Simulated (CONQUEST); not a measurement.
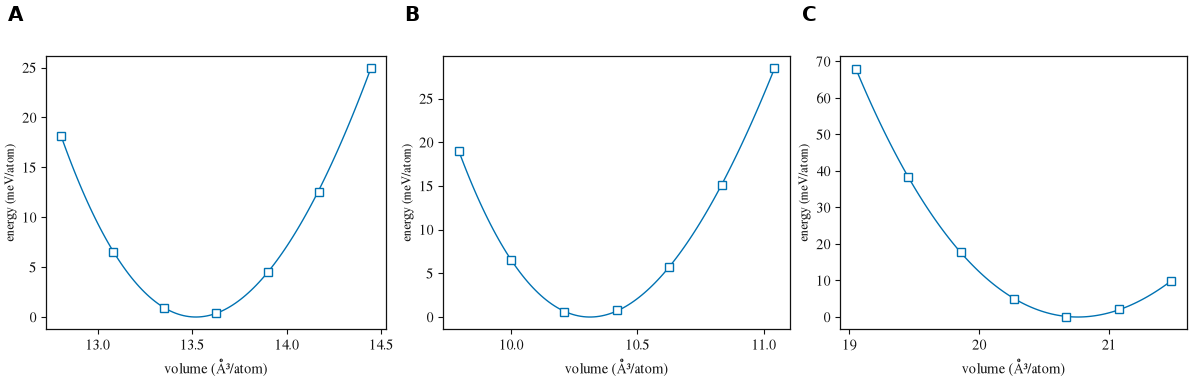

Each panel shows the energy against volume for one of these solids: AlN, F-43m (No. 216); BAs, F-43m (No. 216); PtSe₂, P-3m1 (No. 164).

How it was computed, with CONQUEST 1.3: DFT in numerical atomic orbitals with pseudopotentials, no spin polarisation; energies at scaled volumes of the given cell, shape and fractions fixed, counted from the fit's minimum, third-order Birch-Murnaghan fit. Level: LDA.

Which panel belongs to which solid?

A is BAs (energy from 0.45 meV/atom to 24.92 meV/atom, V0 13.52 Å³/atom, B0 141 GPa); B is AlN (energy from 0.57 meV/atom to 28.45 meV/atom, V0 10.31 Å³/atom, B0 206 GPa); C is PtSe₂ (energy from 0.11 meV/atom to 68.04 meV/atom, V0 20.76 Å³/atom, B0 134 GPa).

For PtSe₂, limits of the calculation: spin-orbit coupling left out, heavy elements; the atomic fractions, and in a volume scan the shape, are frozen while scaling, which makes layered, chain and framework solids too stiff.

Timing: 3 timed runs behind this (LDA equation of state) needed 8.3 to 12 min of wall time each, on one thread of various Intel Xeon processors. The hosts were shared with other jobs, which can slow a run.
